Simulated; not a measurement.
Geometry relaxation, with input and output: HfO2 (part 2 of 2)

Continued. System: HfO2 (3 atoms in the cell). Method: DFT PBE, scalar-relativistic, plane waves, PAW, no spin polarisation; cutoff 420 eV, 8×8×8 k-mesh, fixed occupations. The structure derives from an entry of the Crystallography Open Database. It belongs to a series of runs on one base structure; here: relaxed at 1 GPa.

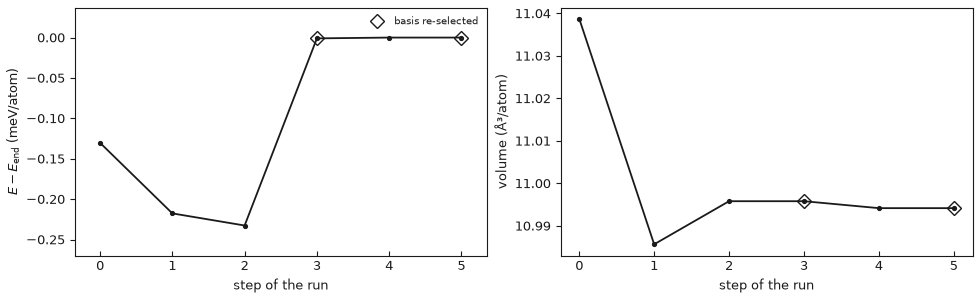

Progress of the relaxation, step by step (the first geometry is step 0 here and step 1 in the log). The atoms keep their places relative to the cell (all moves are under 0.005 Å). Cell: a = b = c 5.098 → 5.091 Å (−0.1 %). Volume −0.4 %. The space group stays Fm-3m (No. 225). Over 3 geometry steps the energy rises by 0.1 meV per atom. With the target pressure of 1 GPa, the enthalpy E + pV changes by −0.1 meV per atom. All forces vanish by symmetry, so only the cell relaxes. Pressure: −0.01 GPa at the start and 1.00 GPa at the end. The energy change given includes the shifts at the re-selections in mid-walk, which come without any move. A last SCF at the same geometry on a re-selected plane-wave basis shifts the energy by next to nothing (0.0 meV per atom).

```
basis re-selected at this cell: Δ(F+E_penalty+E_count) = -3.565e-10 eV, ΔP = -0.001 GPa vs the last step (what re-selecting the basis moved, of the pressure what is left beyond the Pulay correction that the steps carried, after the strain that the cell walked since its last selection, with what the two solves' SCF thresholds leave and, on support functions, any second-order correction that the steps lacked; it is no measure of the basis error at this ecutwfc). This SCF's stress stands 1.63e-3 GPa from its target on what of the cell is left free (relax.cell.stress_tol is 2.00e-2 GPa) and its largest allowed force component is 1.20e-17 eV/Å (relax.f_tol is 1.00e-3 eV/Å): within both
SCF converged after 6 iterations
Free energy (F): -16861.409732 eV
Harris-Foulkes:  -16861.409732 eV  (|F-HF|=7.28e-12)
Internal energy: -16861.409732 eV  (E = F + TS)
E sigma→0 (E₀):  -16861.409732 eV
Fermi energy:    15.810515 eV
--- Per-component energies (eV) ---
  E_band       = 43.541502
  E_kinetic    = 771.143508
  E_local      = -5770.876844  (includes V_loc(G=0)·N_el)
  E_nonlocal   = -1147.399185
  E_hartree    = 2644.885782
  E_xc         = -447.683132
  E_vxc        = -454.733593  (∫ρ·V_xc dr)
  E_paw        = -7242.492401  (= ΣΔE_a)
  E_vpaw       = 1355.631014  (= ΣTr[D̂ρ^β])
  E_aug_tail   = 0.005004  (compensation charges beyond the density's cutoff)
  E_ewald      = -5668.992464
  E_smearing   = -0.000000  (= −TS)
  E_closure    = 0.000000  (closes the sum)
  Σ components = -16861.409732   (vs F -16861.409732, Δ=0.00e0)
--- Forces (eV/Å), atoms counted from 1 ---
  atom   1  Hf     0.00000000    -0.00000000     0.00000000
  atom   2  O      0.00000000     0.00000000     0.00000000
  atom   3  O     -0.00000000    -0.00000000    -0.00000000
  max |Σ_I F_I| component: 2.31e-18 eV/Å
--- Stress (GPa, compression-positive) ---
        0.998371      -0.000000      -0.000000
       -0.000000       0.998371       0.000000
       -0.000000      -0.000000       0.998371
  P = ⅓ Tr σ = 0.9984 GPa (9.984 kbar)
--- Band table (eV; the first three rows and the last of 29) ---
  k-point 0: bands = ["-45.2799", "-13.8118", "-13.8118", "-13.8118", "-2.8878", "-0.0884", "4.8251", "4.8251", "4.8251", "4.8893", "4.8893", "4.8893", "5.0909", "10.4931", "10.4931", "10.4931", "15.1977", "15.1977", "15.1977", "19.6659", "19.6659", "21.4988", "26.0930"]
  k-point 1: bands = ["-45.2780", "-13.8770", "-13.8189", "-13.8189", "-2.6875", "-0.2268", "4.8282", "4.8282", "4.8290", "4.8839", "4.8839", "4.8895", "5.0468", "10.6446", "10.6446", "10.9138", "14.7387", "14.9172", "14.9172", "19.9461", "19.9461", "22.1096", "25.4127"]
  k-point 2: bands = ["-45.2733", "-14.0287", "-13.8360", "-13.8360", "-2.2122", "-0.5128", "4.8344", "4.8344", "4.8410", "4.8733", "4.8733", "4.8898", "4.9681", "11.0163", "11.0163", "11.8843", "13.8266", "14.4014", "14.4014", "20.3663", "20.3663", "22.7604", "24.9014"]
  k-point 28: bands = ["-45.2623", "-14.0963", "-14.0963", "-13.9330", "-0.9983", "-0.9983", "4.8512", "4.8536", "4.8537", "4.8588", "4.8588", "4.8799", "4.8799", "10.5582", "10.7675", "13.2461", "13.2461", "14.3888", "15.6050", "20.5797", "20.9153", "22.7897", "22.7897"]
--- Relaxed structure (4 steps of the walk, 4 accepted, 2 SCFs on fresh bases) ---
  F+E_penalty+E_count = -16861.40973228 eV   max|allowed force component| = 1.195e-17 eV/Å   (the final SCF, on the basis selected at the relaxed cell)
  cell:  # Å, volume = 32.9825 Å³
    - [-3.841440965544679e-35, 2.545371007562937, 2.545371007562937]
    - [2.545371007562937, 1.1444691420881066e-34, 2.545371007562937]
    - [2.545371007562937, 2.545371007562937, 2.5476860164477947e-35]
  atoms:
    - { symbol: Hf, position: [7.060421509916138e-35, -8.909297683537857e-35, -8.925183260417646e-35] }
    - { symbol: O, position: [0.25000000000000006, 0.25000000000000006, 0.25000000000000006] }
    - { symbol: O, position: [0.75, 0.75, 0.75] }
```

## Trajectory as extended XYZ (Å, eV, eV/Å), 6 frames, from step=1 to step=6
```
3
Lattice="0.0000 2.5488 2.5488 2.5488 0.0000 2.5488 2.5488 2.5488 0.0000" Properties=species:S:1:pos:R:3:forces:R:3 step=1 energy=-16861.41012 pressure_GPa=-0.01
Hf    0.0000    0.0000    0.0000    0.0000   0.0000   0.0000
O     1.2744    1.2744    1.2744    0.0000   0.0000   0.0000
O     3.8232    3.8232    3.8232    0.0000   0.0000   0.0000
3
Lattice="0.0000 2.5447 2.5447 2.5447 0.0000 2.5447 2.5447 2.5447 0.0000" Properties=species:S:1:pos:R:3:forces:R:3 step=2 energy=-16861.41038 pressure_GPa=1.24
Hf    0.0000    0.0000    0.0000    0.0000   0.0000   0.0000
O     1.2724    1.2724    1.2724    0.0000   0.0000   0.0000
O     3.8171    3.8171    3.8171    0.0000   0.0000   0.0000
3
Lattice="0.0000 2.5455 2.5455 2.5455 0.0000 2.5455 2.5455 2.5455 0.0000" Properties=species:S:1:pos:R:3:forces:R:3 step=3 energy=-16861.41043 pressure_GPa=1.00
Hf    0.0000    0.0000    0.0000    0.0000   0.0000   0.0000
O     1.2727    1.2727    1.2727    0.0000   0.0000   0.0000
O     3.8182    3.8182    3.8182    0.0000   0.0000   0.0000
3
Lattice="0.0000 2.5455 2.5455 2.5455 0.0000 2.5455 2.5455 2.5455 0.0000" Properties=species:S:1:pos:R:3:forces:R:3 step=4 energy=-16861.40974 pressure_GPa=0.96
Hf    0.0000    0.0000    0.0000    0.0000   0.0000   0.0000
O     1.2727    1.2727    1.2727    0.0000   0.0000   0.0000
O     3.8182    3.8182    3.8182    0.0000   0.0000   0.0000
3
Lattice="0.0000 2.5454 2.5454 2.5454 0.0000 2.5454 2.5454 2.5454 0.0000" Properties=species:S:1:pos:R:3:forces:R:3 step=5 energy=-16861.40973 pressure_GPa=1.00
Hf    0.0000    0.0000    0.0000    0.0000   0.0000   0.0000
O     1.2727    1.2727    1.2727    0.0000   0.0000   0.0000
O     3.8181    3.8181    3.8181    0.0000   0.0000   0.0000
3
Lattice="0.0000 2.5454 2.5454 2.5454 0.0000 2.5454 2.5454 2.5454 0.0000" Properties=species:S:1:pos:R:3:forces:R:3 step=6 energy=-16861.40973 pressure_GPa=1.00
Hf    0.0000    0.0000    0.0000    0.0000   0.0000   0.0000
O     1.2727    1.2727    1.2727    0.0000   0.0000   0.0000
O     3.8181    3.8181    3.8181    0.0000   0.0000   0.0000
```

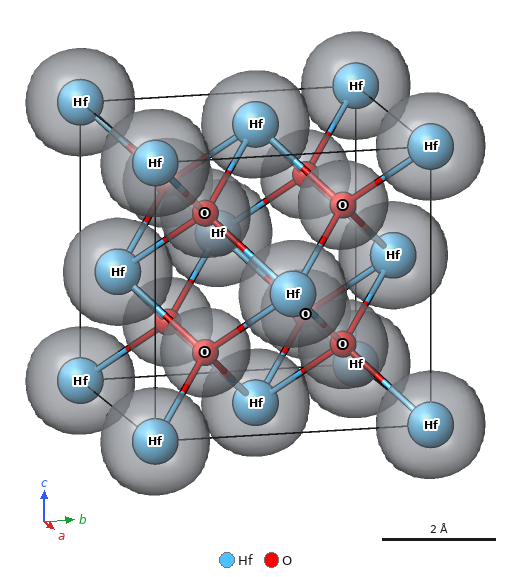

Isosurface of the valence pseudo-density at 0.8 e/Å³ (grey), seen slightly off an axis. Sticks mark near contacts. The outline is the cell set on symmetry axes. At this value the density breaks into separate islands; it holds about 85 % of the electrons treated as valence (semicore included). It is pinched off along the Hf–O (2.20 Å) contacts. On the grid the lowest density along these lines, outside the cores, is 0.54 e/Å³ (Hf–O, 2.20 Å). The fields are those of the smooth PAW valence density.

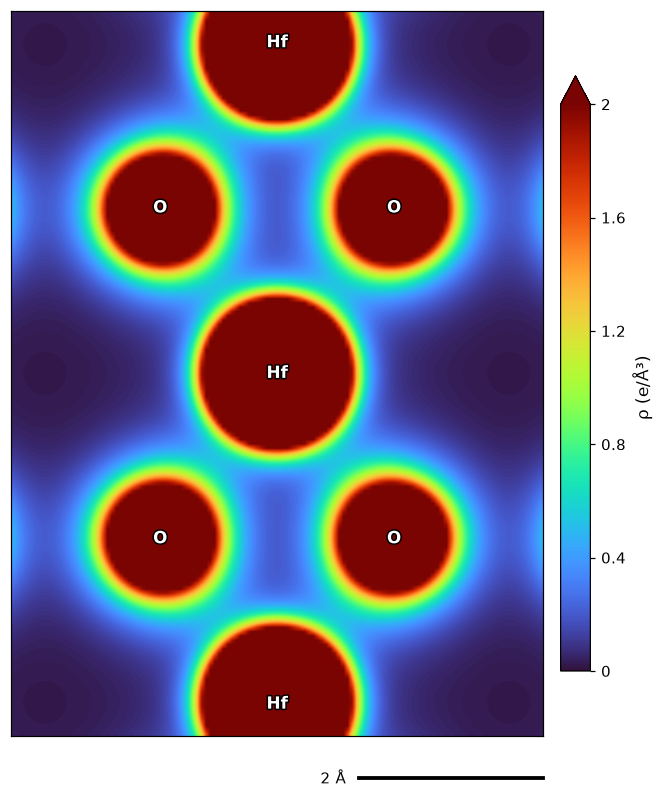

Valence pseudo-density on the (011) plane of the conventional cell. Atoms in the plane: Hf and O. Hf–O (2.20 Å): ρ is about 0.56 e/Å³ halfway. Away from the nuclei the density in this plane falls to 0.02 e/Å³ at its lowest.

This output came from the following input.

## Input
```yaml
crystal:
  lattice:
    - [0.0, 2.5488057606, 2.5488057606]
    - [2.5488057606, 0.0, 2.5488057606]
    - [2.5488057606, 2.5488057606, 0.0]
  atoms:
    - { symbol: Hf, position: [0.0, 0.0, 0.0] }
    - { symbol: O, position: [0.25, 0.25, 0.25] }
    - { symbol: O, position: [0.75, 0.75, 0.75] }
basis:
  ecutwfc: 420
kpoints:
  mp_grid: { grid: [8, 8, 8] }
hamiltonian:
  xc: pbe
scf:
  occupations: { method: fixed }
output:
  forces: true
  stress: true
  eigenvalues: true
  write_density: true
  write_potential: true
  elf: true
  volumetric_format: npy
relax:
  adjacent_minimum: "off"
  f_tol: 0.001
  max_steps: 60
  cell: { stress_tol: 0.02, p_target: 1.0 }
```

Launched with:
```bash
dft run input.yaml --threads 1 --pin off --max-ram 3072MiB --backend cpu --events-out ev --progress --plain --runs-dir out
```

## Results in brief

- outcome: converged
- space group (tolerance 0.01 Å): Fm-3m (225)
- electrons treated: 38
- free energy: −16861.4097 eV
- Fermi energy: 15.811 eV
- gap on the k-point mesh: 3.76 eV
- pressure: 1.00 GPa
- final volume: 32.98 Å³
- largest force (length of the vector) at the end: under 0.001 eV/Å
- final cell: a = 3.600 Å, b = 3.600 Å, c = 3.600 Å, α = 60.00°, β = 60.00°, γ = 60.00°
- hardware: 1 thread of Intel Xeon @ 2.50GHz (Skylake/Cascade Lake), 189 GiB of memory available, shared host
- wall time: 24 s
- peak memory: 0.34 GiB

## Notes

Spin–orbit coupling is left out, which matters for Hf.
